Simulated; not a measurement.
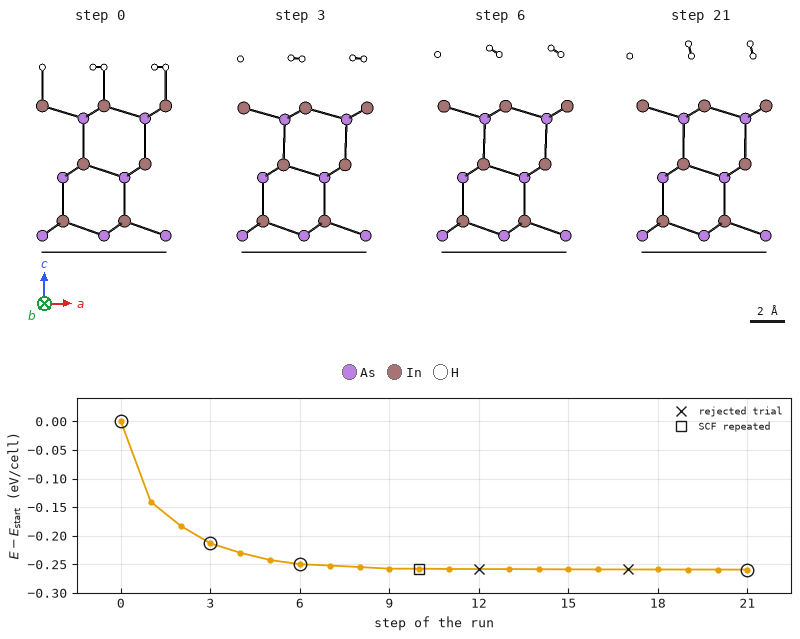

Frames of a constrained relaxation of a slab of composition In3As3H2 (cut from the F-43m phase), marked on the history of the run. Style: ball-and-stick. Shown: the 2 × 1 repeat of the cell, outlined in the plane, without the vacuum, along the b axis.

Case: H2 put at a top In site. The slab is the (1 1 1) face of InAs with H2 on it. 3 atoms are held fixed.

The calculation used DFT PBEsol, scalar-relativistic, plane waves, PAW. Set-up: plane-wave cutoff 420 eV; k-point mesh 9 × 9 × 1; occupations gaussian; smearing width 0.1 eV; no spin polarisation; dipole correction; atoms relaxed in a fixed cell; force threshold 0.03 eV/Å; at most 70 steps.

### What happens along the run?

The largest move is that of an H atom, 1.44 Å at 12° to the normal (+c side). Largest moves by element: H 1.44 Å, In 0.02 Å, As 0.02 Å. The cell doesn't change. Some distances before and after: H–In 2.340 → 3.123 Å, H–H 0.750 → 0.762 Å, As–In 2.760 → 2.755 Å. Over 18 accepted moves (21 points after the start) the energy falls by 0.259 eV per cell of the calculation. The largest force component left free by the constraints goes from 0.67 to 0.0085 eV/Å. The line search rejected the trial steps at points 12, 17 of the run, counted from 0. 1 step only repeated the SCF at the same geometry. The forces were under the threshold at step 9 (counted from 0), but the run went on from there. The run took 11 min on 4 threads of Arm Neoverse V2, with other jobs on the host, peak memory 1.4 GiB. From step 0 to 3: an H atom moves most (0.57 Å), energy −0.213 eV per cell of the calculation. From step 3 to 6: an H atom moves most (0.60 Å), energy −36.6 meV per cell of the calculation. From step 6 to 21: an H atom moves most (0.51 Å), energy −9.4 meV per cell of the calculation.

```tsv
step	E − E(0), meV/atom	largest force component, eV/Å	note
0	0.00	0.6696	
1	-17.55	0.1467	
2	-22.80	0.1314	
3	-26.64	0.0933	
4	-28.70	0.0594	
5	-30.28	0.1078	
6	-31.21	0.0697	
7	-31.49	0.2477	
8	-31.83	0.1477	
9	-32.18	0.0134	
10	-32.19	0.0138	same geometry, SCF repeated
11	-32.24	0.0211	
12	-32.19	0.2249	rejected
13	-32.28	0.0415	
14	-32.29	0.1172	
15	-32.33	0.0301	
16	-32.34	0.0028	
17	-32.32	0.1532	rejected
18	-32.36	0.0330	
19	-32.36	0.0450	
20	-32.37	0.0315	
21	-32.39	0.0085
```

Limits of the set-up: the periodic images lie only 4.3 Å apart, so the values are limited by the cell's size.
